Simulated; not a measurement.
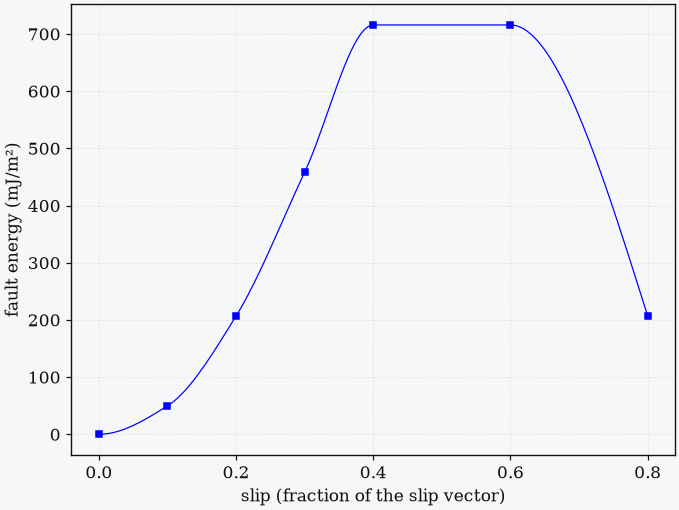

Plotted: fault energy against slip for Zn₂SeS, space group R3m (No. 160).

Starting cell:
```xyz
12
Lattice="-1.9420 -3.3636 0.0000 1.9420 -3.3636 0.0000 0.0000 0.0000 19.0518" Properties=species:S:1:pos:R:3 pbc="T T T"
Zn    0.0000    0.0000   14.8025
Zn    0.0000   -2.2424    2.1013
Zn    0.0000   -4.4849    8.4519
Zn    0.0000   -6.7273    5.1311
Zn    0.0000   -2.2424   11.4817
Zn    0.0000   -4.4849   17.8323
Se    0.0000   -6.7273    7.5712
Se    0.0000   -2.2424   13.9218
Se    0.0000   -4.4849    1.2206
S     0.0000   -6.7273   17.1183
S     0.0000   -2.2424    4.4171
S     0.0000   -4.4849   10.7677
```

How it was computed, with an electronic-structure code: rigid slide of a crystal across a plane by tilting cell vector c, one fault a cell, unrelaxed, by plane-wave density functional theory with PAW datasets, free energies less that of the undisturbed cell; scalar-relativistic. Level: PBEsol, no spin polarisation.

- wave cutoff: 420 eV
- k mesh: 8×8×2
- occupations: Gaussian
- smearing width: 0.05 eV
- k shift: (0, 0, 0) (mesh steps)
- start: relaxed
- height of the cut: 0 (fraction of cell vector c)
- slip vector: (1, 0) (multiples of cell vectors a and b)

The points at slip 0.6 and 0.8 follow from computed ones by symmetry.

From this curve and the settings, what does the calculation give for the shear traction and gap on the k mesh at the same points?

The shear traction goes from 0.00 GPa at slip 0.0 to −5.45 GPa at 0.8, not monotonically, with a high of 7.12 GPa at 0.3. The gap on the k mesh stays open and runs from 1.425 eV at slip 0.0 to 1.321 eV at 0.8, with its least value, 0.971 eV, at 0.4.

```tsv
slip (fraction of the slip vector)	shear traction (GPa)	gap on the k mesh (eV)
0.0	0.00	1.425
0.1	2.61	1.399
0.2	5.45	1.321
0.3	7.12	1.165
0.4	5.43	0.971
0.6	-5.43	0.971
0.8	-5.45	1.321
```

Time and hardware: 5 of the runs behind this (PBEsol single point; inputs of 12 atoms) needed 16 to 76 s of wall time each (median 53 s), on 2 threads of AMD EPYC 7B13 (Zen 3). Launch command: `dft run input.yaml --threads 2 --pin off --max-ram 5120MiB --backend cpu --events-out ev --progress --plain --runs-dir out`. The hosts were shared with other jobs. The program was a development build.
